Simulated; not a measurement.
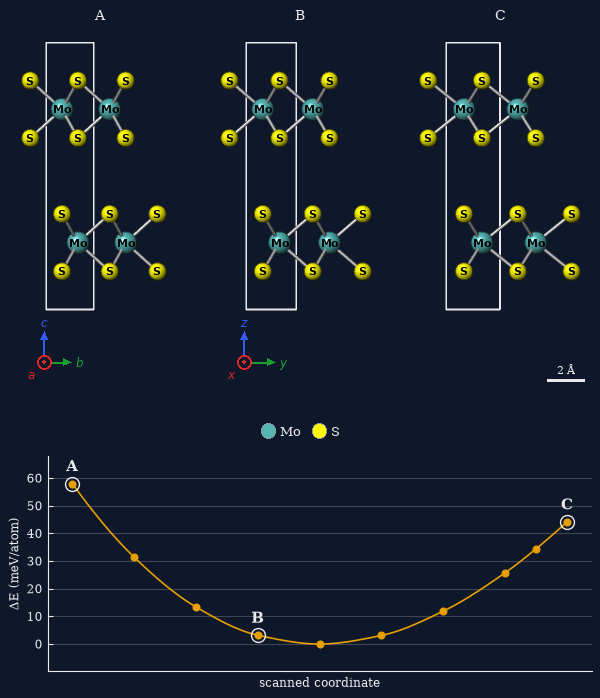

Frames of a one-coordinate scan of a crystal of MoS2 (P6_3/mmc). x, y and z are the Cartesian axes of the input. A ball-and-stick model of the cell of the calculation, repeated 2 × 2 × 1 with one cell outlined, seen along the a axis.

Level of theory: DFT PBE, scalar-relativistic, plane waves, PAW. (plane-wave cutoff 420 eV; k-point mesh 12 × 12 × 2; occupations gaussian; smearing width 0.05 eV; no spin polarisation). Energies (free energies at the smearing named) are counted from the relaxed crystal.

Question: What is being scanned?

Answer: The cell is strained along y alone, with the atoms kept at their fractional coordinates. In the frames the strain is −0.06 (A), −0.015 (B), 0.06 (C). The lowest computed point lies at the strain 0.00 (0.0 meV/atom). At the ends of the scan the energy is 58.0 meV/atom (−0.06) and 44.2 meV/atom (0.06). The curvature at zero strain, (1/V) d²E/dε², is about 210 GPa; it is C₂₂ with clamped ions. The distortion takes the space group from P6_3/mmc to Cmcm. At the strain −0.06 the cell of the drawing goes b 3.186 → 3.043 Å, γ 120.0° → 121.6°.

Limits of the set-up: without a dispersion correction the spacing of layers or molecules that only dispersion holds together is unreliable.

Timing: 10 of the runs behind this (PBE single point; inputs of 6 atoms) took 19 to 56 s of wall time each (median 39 s), on one thread of Intel Xeon at 2.5 GHz (Skylake/Cascade Lake). Launch command: `dft run input.yaml --threads 1 --pin off --max-ram 2560MiB --backend cpu --events-out ev --progress --plain --runs-dir out`. The hosts were shared with other jobs. The program was a development build.
